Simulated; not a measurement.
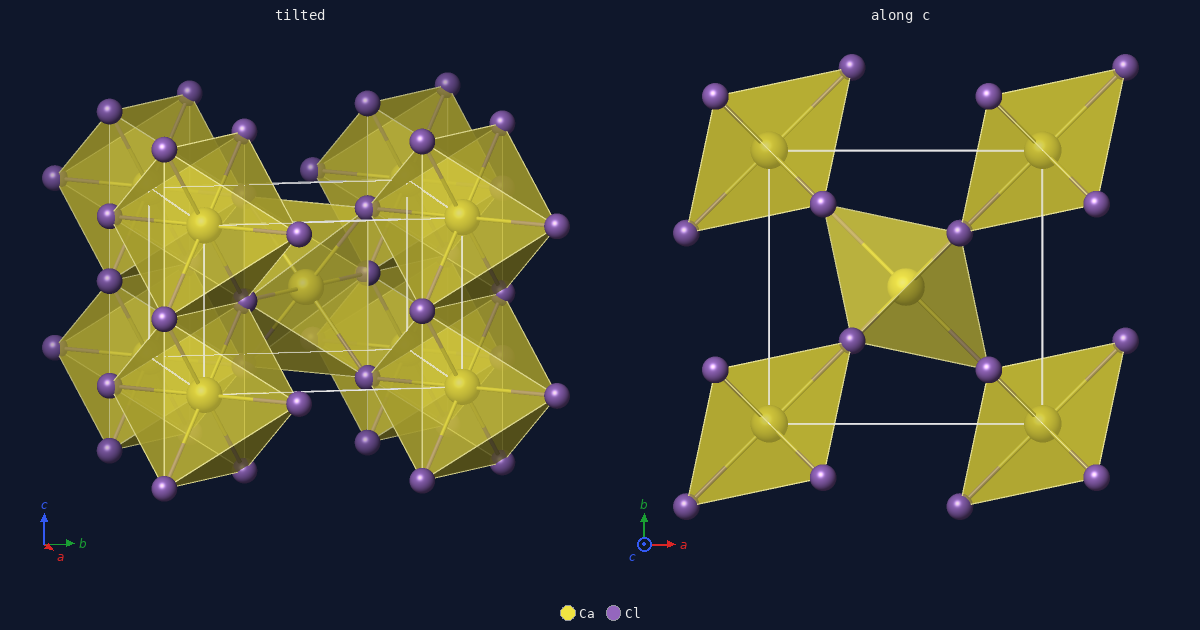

A polyhedral rendering, viewed slightly off an axis and along the c axis. The conventional unit cell is outlined; an atom on or near a face, edge or corner is repeated at each equivalent position. Some neighbours outside the box are added.

CaCl2, rutile, space group P4_2/mnm (No. 136), a = 6.405 Å, b = 6.405 Å, c = 4.164 Å, α = 90.00°, β = 90.00°, γ = 90.00°. It derives from a structure listed in the Materials Project. Earlier steps of the study, as a rule a relaxation of our own, may have changed the cell and positions, so they can lie some per cent off the listed ones. It was run through an electronic-structure code as a DFT input.

This one geometry was computed with an electronic-structure code (DFT, plane waves, PAW) at six levels of theory: dielectric-dependent PBE0 (fraction 1/eps_inf of PBE), r2SCAN, PBE, PBE0, LC-wPBE and HSE06. It was relaxed beforehand with r2SCAN.

**How does the band gap change with the level of theory?**

PBE: a gap of 5.33 eV, direct; r2SCAN: a gap of 5.92 eV, direct; HSE06: a gap of 6.90 eV, direct; PBE0: a gap of 7.64 eV, direct; dielectric-dependent PBE0 (fraction 1/eps_inf of PBE): a gap of 8.58 eV, direct; LC-wPBE: a gap of 12.35 eV, direct.

**Collect the results in a table.**

| level | cutoff (eV) | k-mesh of the run's cell | gap (eV) | pressure (GPa) |
| --- | --- | --- | --- | --- |
| dielectric-dependent PBE0 (fraction 1/eps_inf of PBE) | 420 | 2×2×4 | 8.58 | 0.2 |
| r2SCAN | 500 | 4×4×6 | 5.92 | 0.0 |
| PBE | 420 | 4×4×6 | 5.33 | 0.8 |
| PBE0 | 420 | 2×2×4 | 7.64 | 0.4 |
| LC-wPBE | 420 | 2×2×4 | 12.35 | 0.2 |
| HSE06 | 420 | 2×2×4 | 6.90 | 0.4 |

Gaps are taken on the k-mesh, the band path or extra points of each run.

Cost: 6 timed runs behind this (inputs of 6 atoms) needed 1.5 to 18 s of wall time each (median 11 s), on 4 threads of AMD EPYC 9R45 (Zen 5). For example: PBE band structure, 1.5 s; r2SCAN single point, 1.6 s; LC-wPBE single point, 8.8 s; HSE06 single point, 13 s; PBE0 single point, 13 s. Launch command: `dft run input.yaml --threads 4 --pin off --max-ram 5529MiB --backend cpu --events-out ev --progress --plain --runs-dir out`. The times give a sense of scale, and aren't a controlled comparison. The hosts were shared, and the program was a development build.
